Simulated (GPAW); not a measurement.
# NaCl (Pm-3m) in GPAW: notebook

One crystal, NaCl, is run at these levels: revPBE+D4, BLYP+D3(BJ), BLYP+D4, PBE; tasks: relaxation of cell and atoms, single point.

Everything below comes from runs of GPAW 26.7.0. Logs are shortened: lines on timing, memory, paths and dates and some standing lists are left out, and cuts for length are marked. The log counts tension as positive stress, the text compression.

**1. Starting point**

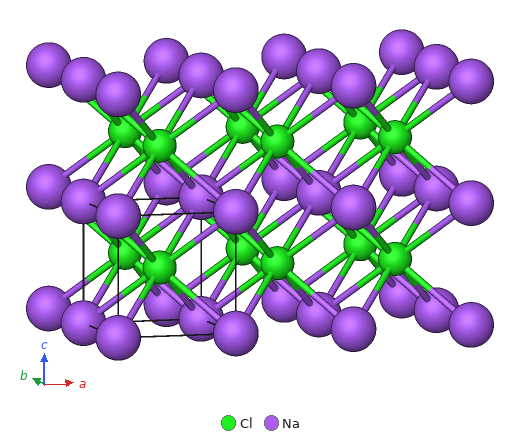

The structure, seen slightly off an axis (chlorine green, sodium purple).

Measurements of this composition are mostly on another form, of space group No. 225.

**2. Relaxation of cell and atoms, revPBE+D4**

File run.py:

```python
from ase.calculators.mixing import SumCalculator
from ase.filters import FrechetCellFilter
from ase.io import read, write
from ase.optimize import BFGS
from dftd4.ase import DFTD4
from gpaw import GPAW, PW

atoms = read('POSCAR')

calc = GPAW(mode=PW(800),
            xc='revPBE',
            kpts={'size': (8, 8, 8), 'gamma': True},
            occupations={'name': 'fermi-dirac', 'width': 0.05},
            nbands=15,
            convergence={'density': 1e-05, 'forces': 0.0001},
            maxiter=150,
            txt='gpaw.txt')
atoms.calc = SumCalculator([calc, DFTD4(method='revpbe')])
opt = BFGS(FrechetCellFilter(atoms), trajectory='relax.traj', logfile='-')
done = opt.run(fmax=0.01, steps=40)
calc.write('gs.gpw')
write('result.traj', atoms)
print('Converged:', done)
print('Cell:', atoms.cell.cellpar().round(4))
print('Volume:', round(atoms.get_volume(), 4))
print(atoms.get_scaled_positions().round(5))
```

File POSCAR:

```
NaCl
1.0
    3.5021900000      0.0000000000      0.0000000000
    0.0000000000      3.5021900000      0.0000000000
    0.0000000000      0.0000000000      3.5021900000
Cl Na
1 1
Direct
    0.5000000000      0.5000000000      0.5000000000
    0.0000000000      0.0000000000      0.0000000000
```

Potentials or basis: the program's PAW data sets (release 1.2.1) made for this functional, pw.

On the command line:

```sh
$ OMP_NUM_THREADS=1 python run.py
```

gpaw.txt:

```text
__  _  _
 | _ |_)|_||  |
 |__||  | ||/\| - 26.7.0

Input parameters:
  mode=PW(ecut=800.0),
  convergence={'density': 1e-05, 'forces': 0.0001},
  kpts=MonkhorstPack(size=(8, 8, 8), gamma=True),
  maxiter=150,
  nbands=15,
  occupations=Occupations(name='fermi-dirac', width=0.05),
  xc=XC(name='revPBE')

Diagonalizing LCAO Hamiltonian
Converting LCAO to pw mode
   .--------.
  /|        |
 * |        |
 | |   Cl   |
 | .--------.
 |/        /
 Na-------*

Atoms  # Å, Bohr magnetons
|   | symbol |        x |        y |        z |    initial magnetic moments |
|---|--------|----------|----------|----------|-----------------------------|
| 0 |     Cl | 1.751095 | 1.751095 | 1.751095 | ( 0.0000,  0.0000,  0.0000) |
| 1 |     Na | 0.000000 | 0.000000 | 0.000000 | ( 0.0000,  0.0000,  0.0000) |

Unit cell  # Å
| periodic |        x |        y |        z |  lengths |    angles |
|----------|----------|----------|----------|----------|-----------|
|      yes | 3.502190 | 0.000000 | 0.000000 | 3.502190 | 90.000000 |
|      yes | 0.000000 | 3.502190 | 0.000000 | 3.502190 | 90.000000 |
|      yes | 0.000000 | 0.000000 | 3.502190 | 3.502190 | 90.000000 |

Number of symmetries: 48
Symmetry operations  # r_c * U_cc + t_c -> r_c
|    | kind |            matrix            |
|----|------|------------------------------|
|  0 |  E   |  1, 0, 0,  0, 1, 0,  0, 0, 1 |
|  1 |  σ   |  1, 0, 0,  0, 1, 0,  0, 0,-1 |
|  2 |  σ   |  1, 0, 0,  0, 0, 1,  0, 1, 0 |
|  3 |  C4  |  1, 0, 0,  0, 0, 1,  0,-1, 0 |
|  4 |  C4  |  1, 0, 0,  0, 0,-1,  0, 1, 0 |
|  5 |  σ   |  1, 0, 0,  0, 0,-1,  0,-1, 0 |
|  6 |  σ   |  1, 0, 0,  0,-1, 0,  0, 0, 1 |
|  7 |  C2  |  1, 0, 0,  0,-1, 0,  0, 0,-1 |
|  8 |  σ   |  0, 1, 0,  1, 0, 0,  0, 0, 1 |
|  9 |  C2  |  0, 1, 0,  1, 0, 0,  0, 0,-1 |
| 10 |  C3  |  0, 1, 0,  0, 0, 1,  1, 0, 0 |
| 11 |  S6  |  0, 1, 0,  0, 0, 1, -1, 0, 0 |
| 12 |  S6  |  0, 1, 0,  0, 0,-1,  1, 0, 0 |
| 13 |  C3  |  0, 1, 0,  0, 0,-1, -1, 0, 0 |
| 14 |  C4  |  0, 1, 0, -1, 0, 0,  0, 0, 1 |
| 15 |  S4  |  0, 1, 0, -1, 0, 0,  0, 0,-1 |
| 16 |  C3  |  0, 0, 1,  1, 0, 0,  0, 1, 0 |
| 17 |  S6  |  0, 0, 1,  1, 0, 0,  0,-1, 0 |
| 18 |  σ   |  0, 0, 1,  0, 1, 0,  1, 0, 0 |
| 19 |  C4  |  0, 0, 1,  0, 1, 0, -1, 0, 0 |
| 20 |  C2  |  0, 0, 1,  0,-1, 0,  1, 0, 0 |
| 21 |  S4  |  0, 0, 1,  0,-1, 0, -1, 0, 0 |
| 22 |  S6  |  0, 0, 1, -1, 0, 0,  0, 1, 0 |
| 23 |  C3  |  0, 0, 1, -1, 0, 0,  0,-1, 0 |
| 24 |  S6  |  0, 0,-1,  1, 0, 0,  0, 1, 0 |
| 25 |  C3  |  0, 0,-1,  1, 0, 0,  0,-1, 0 |
| 26 |  C4  |  0, 0,-1,  0, 1, 0,  1, 0, 0 |
| 27 |  σ   |  0, 0,-1,  0, 1, 0, -1, 0, 0 |
| 28 |  S4  |  0, 0,-1,  0,-1, 0,  1, 0, 0 |
| 29 |  C2  |  0, 0,-1,  0,-1, 0, -1, 0, 0 |
| 30 |  C3  |  0, 0,-1, -1, 0, 0,  0, 1, 0 |
| 31 |  S6  |  0, 0,-1, -1, 0, 0,  0,-1, 0 |
| 32 |  C4  |  0,-1, 0,  1, 0, 0,  0, 0, 1 |
| 33 |  S4  |  0,-1, 0,  1, 0, 0,  0, 0,-1 |
[... 182 lines left out ...]
|          0 |       -21.372 |     2.000 |
|          1 |       -21.372 |     2.000 |
|          2 |       -21.372 |     2.000 |
|          3 |       -12.622 |     2.000 |
|          4 |         0.264 |     2.000 |
|          5 |         0.264 |     2.000 |
|          6 |         0.264 |     2.000 |
|          7 |         4.994 |     0.000 |
|          8 |         9.433 |     0.000 |
|          9 |         9.433 |     0.000 |
|         10 |        16.346 |     0.000 |
|         11 |        16.346 |     0.000 |
|         12 |        16.769 |     0.000 |
|         13 |        16.769 |     0.000 |
|         14 |        16.769 |     0.000 |

Gap: 4.249 eV
Transition (v -> c):
  (s=0, k=30, n=6, [0.50, 0.50, 0.00]) -> (s=0, k=0, n=7, [0.00, 0.00, 0.00])
Direct/indirect transitions are different
Direct gap: 4.731 eV
Transition at: (s=0, k=0, n=6, [0.00, 0.00, 0.00])

Stress tensor  # eV/Ang^3
|         x |         y |         z |
|-----------|-----------|-----------|
| -0.010593 |  0.000000 |  0.000000 |
|  0.000000 | -0.010593 |  0.000000 |
|  0.000000 |  0.000000 | -0.010593 |

Forces  # eV/Ang
|       x |       y |       z |
|---------|---------|---------|
| 0.00000 | 0.00000 | 0.00000 |  # Cl   0
| 0.00000 | 0.00000 | 0.00000 |  # Na   1

Interpolating wave functions to new cell

             Cl

       Na

Atoms  # Å, Bohr magnetons
|   | symbol |         x |         y |         z |    initial magnetic moments |
|---|--------|-----------|-----------|-----------|-----------------------------|
| 0 |     Cl |  1.751371 |  1.751371 |  1.751371 | ( 0.0000,  0.0000,  0.0000) |
| 1 |     Na | -0.000000 | -0.000000 | -0.000000 | ( 0.0000,  0.0000,  0.0000) |

Unit cell  # Å
| periodic |         x |        y |         z |  lengths |    angles |
|----------|-----------|----------|-----------|----------|-----------|
|      yes |  3.502743 | 0.000000 | -0.000000 | 3.502743 | 90.000000 |
|      yes |  0.000000 | 3.502743 |  0.000000 | 3.502743 | 90.000000 |
|      yes | -0.000000 | 0.000000 |  3.502743 | 3.502743 | 90.000000 |

Number of symmetries: 48
Symmetry operations  # r_c * U_cc + t_c -> r_c
|    | kind |            matrix            |
|----|------|------------------------------|
|  0 |  E   |  1, 0, 0,  0, 1, 0,  0, 0, 1 |
|  1 |  σ   |  1, 0, 0,  0, 1, 0,  0, 0,-1 |
|  2 |  σ   |  1, 0, 0,  0, 0, 1,  0, 1, 0 |
|  3 |  C4  |  1, 0, 0,  0, 0, 1,  0,-1, 0 |
|  4 |  C4  |  1, 0, 0,  0, 0,-1,  0, 1, 0 |
|  5 |  σ   |  1, 0, 0,  0, 0,-1,  0,-1, 0 |
|  6 |  σ   |  1, 0, 0,  0,-1, 0,  0, 0, 1 |
|  7 |  C2  |  1, 0, 0,  0,-1, 0,  0, 0,-1 |
|  8 |  σ   |  0, 1, 0,  1, 0, 0,  0, 0, 1 |
|  9 |  C2  |  0, 1, 0,  1, 0, 0,  0, 0,-1 |
| 10 |  C3  |  0, 1, 0,  0, 0, 1,  1, 0, 0 |
| 11 |  S6  |  0, 1, 0,  0, 0, 1, -1, 0, 0 |
| 12 |  S6  |  0, 1, 0,  0, 0,-1,  1, 0, 0 |
| 13 |  C3  |  0, 1, 0,  0, 0,-1, -1, 0, 0 |
| 14 |  C4  |  0, 1, 0, -1, 0, 0,  0, 0, 1 |
| 15 |  S4  |  0, 1, 0, -1, 0, 0,  0, 0,-1 |
| 16 |  C3  |  0, 0, 1,  1, 0, 0,  0, 1, 0 |
| 17 |  S6  |  0, 0, 1,  1, 0, 0,  0,-1, 0 |
| 18 |  σ   |  0, 0, 1,  0, 1, 0,  1, 0, 0 |
| 19 |  C4  |  0, 0, 1,  0, 1, 0, -1, 0, 0 |
| 20 |  C2  |  0, 0, 1,  0,-1, 0,  1, 0, 0 |
| 21 |  S4  |  0, 0, 1,  0,-1, 0, -1, 0, 0 |
| 22 |  S6  |  0, 0, 1, -1, 0, 0,  0, 1, 0 |
| 23 |  C3  |  0, 0, 1, -1, 0, 0,  0,-1, 0 |
| 24 |  S6  |  0, 0,-1,  1, 0, 0,  0, 1, 0 |
| 25 |  C3  |  0, 0,-1,  1, 0, 0,  0,-1, 0 |
| 26 |  C4  |  0, 0,-1,  0, 1, 0,  1, 0, 0 |
| 27 |  σ   |  0, 0,-1,  0, 1, 0, -1, 0, 0 |
| 28 |  S4  |  0, 0,-1,  0,-1, 0,  1, 0, 0 |
| 29 |  C2  |  0, 0,-1,  0,-1, 0, -1, 0, 0 |
| 30 |  C3  |  0, 0,-1, -1, 0, 0,  0, 1, 0 |
| 31 |  S6  |  0, 0,-1, -1, 0, 0,  0,-1, 0 |
| 32 |  C4  |  0,-1, 0,  1, 0, 0,  0, 0, 1 |
| 33 |  S4  |  0,-1, 0,  1, 0, 0,  0, 0,-1 |
[... 129 lines left out ...]
occupation numbers:
  Fermi-Dirac:
    width: 0.0500  # eV

poisson solver:
  ecut: 6400.0  # eV

xc functional:
  name: revPBE with 2 nearest neighbor stencil

convergence criteria:
- Maximum integral of absolute [dens]ity change: 1e-05 electrons / valence electron
- Maximum change in the atomic [forces] across last 2 cycles: 0.0001 eV/Ang OR
Maximum error relative to the maximum force is below inf
- Maximum [total energy] change in last 3 cyles: 0.0005 eV / valence electron
- Maximum integral of absolute [eigenst]ate change: 4e-08 eV^2 / valence electron
maximum number of iterations: 150

SCF iterations
|iter     | |      energy | eigst |  dens |force |
|---------|-|-------------|-------|-------|------|
|iter:   1| |   -6.115081 | -5.20 |       |      |
|iter:   2| |   -6.115079 | -7.60c| -3.47 |      |
|iter:   3| |   -6.115070c| -6.28 | -3.51 |      |
|iter:   4| |   -6.115070c| -7.89c| -4.49 |      |
|iter:   5| |   -6.115070c| -7.94c| -4.80 |      |
|iter:   6| |   -6.115070c| -8.50c| -5.80c|      |
|iter:   7| |   -6.115070c| -9.17c| -6.30c|-23.97c|

Converged in 7 steps
Energy contributions relative to reference atoms: (reference = -16978.545948)

Energy contributions:
  Kinetic:           8.121305
  Coulomb:          -7.799684
  Zero:              0.044916
  External:          0.000000
  Xc:               -6.481606
  Entropy:          -0.000000
  Spinorbit:         0.000000
  ----------------------------
  Free energy:      -6.115070
  Extrapolated:     -6.115070

dipole moment: (-3.252092, -3.252092, -3.252092)  # |e|*Ang

Fermi level: 2.862
Eigenvalues  # (at kpt = [0.000, 0.000, 0.000])
| band index |      eig [eV] | occ [0-2] |
|------------|---------------|-----------|
|          0 |       -21.376 |     2.000 |
|          1 |       -21.376 |     2.000 |
|          2 |       -21.376 |     2.000 |
|          3 |       -12.624 |     2.000 |
|          4 |         0.261 |     2.000 |
|          5 |         0.261 |     2.000 |
|          6 |         0.261 |     2.000 |
|          7 |         4.989 |     0.000 |
|          8 |         9.430 |     0.000 |
|          9 |         9.430 |     0.000 |
|         10 |        16.342 |     0.000 |
|         11 |        16.342 |     0.000 |
|         12 |        16.342 |     0.000 |
|         13 |        16.762 |     0.000 |
|         14 |        16.762 |     0.000 |

Gap: 4.248 eV
Transition (v -> c):
  (s=0, k=30, n=6, [0.50, 0.50, 0.00]) -> (s=0, k=0, n=7, [0.00, 0.00, 0.00])
Direct/indirect transitions are different
Direct gap: 4.729 eV
Transition at: (s=0, k=0, n=6, [0.00, 0.00, 0.00])

Stress tensor  # eV/Ang^3
|         x |         y |         z |
|-----------|-----------|-----------|
| -0.010509 |  0.000000 |  0.000000 |
|  0.000000 | -0.010509 |  0.000000 |
|  0.000000 |  0.000000 | -0.010509 |

Forces  # eV/Ang
|        x |       y |       z |
|----------|---------|---------|
| -0.00000 | 0.00000 | 0.00000 |  # Cl   0
| -0.00000 | 0.00000 | 0.00000 |  # Na   1

Interpolating wave functions to new cell

             Cl

       Na

Atoms  # Å, Bohr magnetons
|   | symbol |         x |         y |         z |    initial magnetic moments |
|---|--------|-----------|-----------|-----------|-----------------------------|
| 0 |     Cl |  1.754943 |  1.754943 |  1.754943 | ( 0.0000,  0.0000,  0.0000) |
| 1 |     Na | -0.000000 | -0.000000 | -0.000000 | ( 0.0000,  0.0000,  0.0000) |

Unit cell  # Å
| periodic |         x |         y |         z |  lengths |    angles |
|----------|-----------|-----------|-----------|----------|-----------|
|      yes |  3.509886 | -0.000000 | -0.000000 | 3.509886 | 90.000000 |
|      yes | -0.000000 |  3.509886 | -0.000000 | 3.509886 | 90.000000 |
|      yes | -0.000000 | -0.000000 |  3.509886 | 3.509886 | 90.000000 |

Number of symmetries: 48
Symmetry operations  # r_c * U_cc + t_c -> r_c
|    | kind |            matrix            |
|----|------|------------------------------|
|  0 |  E   |  1, 0, 0,  0, 1, 0,  0, 0, 1 |
|  1 |  σ   |  1, 0, 0,  0, 1, 0,  0, 0,-1 |
|  2 |  σ   |  1, 0, 0,  0, 0, 1,  0, 1, 0 |
|  3 |  C4  |  1, 0, 0,  0, 0, 1,  0,-1, 0 |
|  4 |  C4  |  1, 0, 0,  0, 0,-1,  0, 1, 0 |
|  5 |  σ   |  1, 0, 0,  0, 0,-1,  0,-1, 0 |
|  6 |  σ   |  1, 0, 0,  0,-1, 0,  0, 0, 1 |
|  7 |  C2  |  1, 0, 0,  0,-1, 0,  0, 0,-1 |
|  8 |  σ   |  0, 1, 0,  1, 0, 0,  0, 0, 1 |
|  9 |  C2  |  0, 1, 0,  1, 0, 0,  0, 0,-1 |
| 10 |  C3  |  0, 1, 0,  0, 0, 1,  1, 0, 0 |
| 11 |  S6  |  0, 1, 0,  0, 0, 1, -1, 0, 0 |
| 12 |  S6  |  0, 1, 0,  0, 0,-1,  1, 0, 0 |
| 13 |  C3  |  0, 1, 0,  0, 0,-1, -1, 0, 0 |
| 14 |  C4  |  0, 1, 0, -1, 0, 0,  0, 0, 1 |
| 15 |  S4  |  0, 1, 0, -1, 0, 0,  0, 0,-1 |
| 16 |  C3  |  0, 0, 1,  1, 0, 0,  0, 1, 0 |
| 17 |  S6  |  0, 0, 1,  1, 0, 0,  0,-1, 0 |
| 18 |  σ   |  0, 0, 1,  0, 1, 0,  1, 0, 0 |
| 19 |  C4  |  0, 0, 1,  0, 1, 0, -1, 0, 0 |
| 20 |  C2  |  0, 0, 1,  0,-1, 0,  1, 0, 0 |
| 21 |  S4  |  0, 0, 1,  0,-1, 0, -1, 0, 0 |
| 22 |  S6  |  0, 0, 1, -1, 0, 0,  0, 1, 0 |
| 23 |  C3  |  0, 0, 1, -1, 0, 0,  0,-1, 0 |
| 24 |  S6  |  0, 0,-1,  1, 0, 0,  0, 1, 0 |
| 25 |  C3  |  0, 0,-1,  1, 0, 0,  0,-1, 0 |
| 26 |  C4  |  0, 0,-1,  0, 1, 0,  1, 0, 0 |
| 27 |  σ   |  0, 0,-1,  0, 1, 0, -1, 0, 0 |
| 28 |  S4  |  0, 0,-1,  0,-1, 0,  1, 0, 0 |
| 29 |  C2  |  0, 0,-1,  0,-1, 0, -1, 0, 0 |
| 30 |  C3  |  0, 0,-1, -1, 0, 0,  0, 1, 0 |
| 31 |  S6  |  0, 0,-1, -1, 0, 0,  0,-1, 0 |
| 32 |  C4  |  0,-1, 0,  1, 0, 0,  0, 0, 1 |
| 33 |  S4  |  0,-1, 0,  1, 0, 0,  0, 0,-1 |
[... 180 lines left out ...]
|          0 |       -21.427 |     2.000 |
|          1 |       -21.427 |     2.000 |
|          2 |       -21.427 |     2.000 |
|          3 |       -12.646 |     2.000 |
|          4 |         0.223 |     2.000 |
|          5 |         0.223 |     2.000 |
|          6 |         0.223 |     2.000 |
|          7 |         4.927 |     0.000 |
|          8 |         9.394 |     0.000 |
|          9 |         9.394 |     0.000 |
|         10 |        16.280 |     0.000 |
|         11 |        16.280 |     0.000 |
|         12 |        16.280 |     0.000 |
|         13 |        16.660 |     0.000 |
|         14 |        16.660 |     0.000 |

Gap: 4.228 eV
Transition (v -> c):
  (s=0, k=30, n=6, [0.50, 0.50, 0.00]) -> (s=0, k=0, n=7, [0.00, 0.00, 0.00])
Direct/indirect transitions are different
Direct gap: 4.704 eV
Transition at: (s=0, k=0, n=6, [0.00, 0.00, 0.00])

Stress tensor  # eV/Ang^3
|         x |         y |         z |
|-----------|-----------|-----------|
| -0.009435 |  0.000000 |  0.000000 |
|  0.000000 | -0.009435 | -0.000000 |
|  0.000000 | -0.000000 | -0.009435 |

Forces  # eV/Ang
|       x |        y |        z |
|---------|----------|----------|
| 0.00000 |  0.00000 | -0.00000 |  # Cl   0
| 0.00000 | -0.00000 | -0.00000 |  # Na   1

# Writing to gs.gpw (mode='')
```

Wall time 48 s (1 thread of Arm Neoverse V1, shared host); peak memory 0.23 GiB.

What came out:

```yaml
Free_energy: -6.4807 eV
Relaxed_volume: 21.62 Å³/atom
Relaxed_cell: a = 3.510 Å, b = 3.510 Å, c = 3.510 Å, α = 90.00°, β = 90.00°, γ = 90.00°
Space_group_after_relaxing: Pm-3m (No. 221)
Energy_gained_by_relaxing: 0.1 meV/atom
Ionic_steps: 3
Pressure_after_relaxing: 0.0 GPa
Band_gap_on_the_k_mesh: 4.23 eV, indirect (least direct gap 4.70 eV)
Dispersion_energy_per_atom: -0.181 eV
```

The path:
```
step  energy change (eV)  largest force (eV/Å)  pressure (GPa)  volume (Å³)
   1              0.0000                0.0000            0.16        42.96
   2              0.0000                0.0000            0.15        42.98
   3             -0.0002                0.0000            0.00        43.24
```

Final structure:
```yaml
crystal:
  lattice:
    - [3.50989, 0.00000, 0.00000]
    - [0.00000, 3.50989, 0.00000]
    - [0.00000, 0.00000, 3.50989]
  atoms:
    - { symbol: Cl, position: [0.50000, 0.50000, 0.50000] }
    - { symbol: Na, position: [0.00000, 0.00000, 0.00000] }
```

Levels at points of the mesh, in eV from the valence-band top:
| k point | band 4 | band 5 | band 6 | band 7 | band 8 | band 9 | band 10 | band 11 |
| --- | --- | --- | --- | --- | --- | --- | --- | --- |
| (0.00, 0.00, 0.00) | -13.34 | -0.48 | -0.48 | -0.48 | 4.23 | 8.70 | 8.70 | 15.58 |
| (0.50, 0.00, 0.00) | -13.00 | -2.85 | -0.25 | -0.25 | 7.12 | 8.78 | 10.49 | 11.85 |
| (0.50, 0.50, 0.00) | -12.74 | -2.20 | -2.20 | 0.00 | 5.77 | 9.96 | 11.26 | 11.26 |
| (0.50, 0.50, 0.50) | -12.48 | -1.80 | -1.80 | -1.80 | 7.31 | 7.31 | 7.31 | 11.93 |

Caveat: later steps reuse the first step's grids. A k mesh can miss the band edges.

**3. Relaxation of cell and atoms, BLYP+D3(BJ), target pressure 5 GPa, at which the enthalpy is minimised**

File run.py:

```python
from ase.calculators.mixing import SumCalculator
from ase.filters import FrechetCellFilter
from ase.io import read, write
from ase.optimize import FIRE
from ase.units import GPa
from dftd3.ase import DFTD3
from gpaw import GPAW, PW, setup_paths

setup_paths.insert(0, '.')

atoms = read('NaCl.xyz')

calc = GPAW(mode=PW(800),
            xc='BLYP',
            kpts={'size': (8, 8, 8), 'gamma': True},
            occupations={'name': 'fermi-dirac', 'width': 0.05},
            nbands=15,
            convergence={'density': 1e-05, 'forces': 0.0001},
            eigensolver='davidson',
            maxiter=150,
            txt='gpaw.txt')
atoms.calc = SumCalculator([calc, DFTD3(method='blyp', damping='d3bj')])
opt = FIRE(FrechetCellFilter(atoms, scalar_pressure=5 * GPa), trajectory='relax.traj', logfile='-')
done = opt.run(fmax=0.05, steps=60)
calc.write('gs.gpw')
write('result.traj', atoms)
print('Converged:', done)
print('Cell:', atoms.cell.cellpar().round(4))
print('Volume:', round(atoms.get_volume(), 4))
print(atoms.get_scaled_positions().round(5))
```

File NaCl.xyz:

```xyz
2
Lattice="3.5021900000 0.0000000000 0.0000000000 0.0000000000 3.5021900000 0.0000000000 0.0000000000 0.0000000000 3.5021900000" Properties=species:S:1:pos:R:3 pbc="T T T"
Cl     1.7510950000      1.7510950000      1.7510950000
Na     0.0000000000      0.0000000000      0.0000000000
```

Potentials or basis: PAW data sets generated in the run's folder for this functional, pw.

On the command line:

```sh
$ gpaw-setup -f BLYP Cl Na
$ OMP_NUM_THREADS=1 python run.py
```

It took 3.6 min on 1 thread of Arm Neoverse V1, shared host; peak memory 0.24 GiB.

The run converged. Its results:

```yaml
Free_energy: -6.9630 eV
Relaxed_volume: 17.43 Å³/atom
Relaxed_cell: a = 3.267 Å, b = 3.267 Å, c = 3.267 Å, α = 90.00°, β = 90.00°, γ = 90.00°
Space_group_after_relaxing: Pm-3m (No. 221)
Energy_change_on_relaxing_the_enthalpy_is_what_falls: +17.5 meV/atom
Ionic_steps: 16
Pressure_after_relaxing: 5.2 GPa
Band_gap_on_the_k_mesh: 4.89 eV, indirect (least direct gap 5.48 eV)
Dispersion_energy_per_atom: -0.620 eV
```

The path:
| step | energy change (eV) | largest force (eV/Å) | pressure (GPa) | volume (Å³) |
| --- | --- | --- | --- | --- |
| 1 | 0.0000 | 0.0000 | -2.42 | 42.96 |
| 2 | -0.0089 | 0.0000 | -2.09 | 42.32 |
| 3 | -0.0218 | 0.0000 | -1.37 | 41.11 |
| 4 | -0.0296 | 0.0000 | -0.15 | 39.45 |
| 5 | -0.0203 | 0.0000 | 1.70 | 37.50 |
| 6 | 0.0180 | 0.0000 | 4.30 | 35.44 |
| 7 | 0.0916 | 0.0000 | 7.66 | 33.45 |
| 8 | 0.0899 | 0.0000 | 7.59 | 33.49 |
| 9 | 0.0866 | 0.0000 | 7.46 | 33.56 |
| 10 | 0.0819 | 0.0000 | 7.27 | 33.66 |
| 11 | 0.0760 | 0.0000 | 7.02 | 33.79 |
| 12 | 0.0691 | 0.0000 | 6.73 | 33.95 |
| 13 | 0.0615 | 0.0000 | 6.40 | 34.14 |
| 14 | 0.0536 | 0.0000 | 6.04 | 34.34 |
| 15 | 0.0446 | 0.0000 | 5.63 | 34.58 |
| 16 | 0.0350 | 0.0000 | 5.18 | 34.87 |

Final structure:
```
Cl Na
1.0
     3.26688    0.00000    0.00000
     0.00000    3.26688    0.00000
     0.00000    0.00000    3.26688
Cl Na
1 1
Direct
  0.50000 0.50000 0.50000
  0.00000 0.00000 0.00000
```

Levels at points of the mesh, in eV from the valence-band top:
```tsv
k point	band 3	band 4	band 5	band 6	band 7	band 8	band 9	band 10	band 11
(0.00, 0.00, 0.00)	-22.29	-14.22	-0.68	-0.68	-0.68	4.89	8.33	8.33	16.13
(0.50, 0.00, 0.00)	-22.28	-13.61	-3.94	-0.37	-0.37	7.74	10.16	10.30	12.14
(0.50, 0.50, 0.00)	-22.28	-13.20	-3.05	-3.05	0.00	5.48	10.27	12.67	12.67
(0.50, 0.50, 0.50)	-22.34	-12.74	-2.56	-2.56	-2.56	7.13	7.13	7.13	13.24
```

Caveat: later steps reuse the first step's grids; the volume moved by over 15 % at a fixed basis, so the end points are rough. A k mesh can miss the band edges.

[end of part 1 of 2]
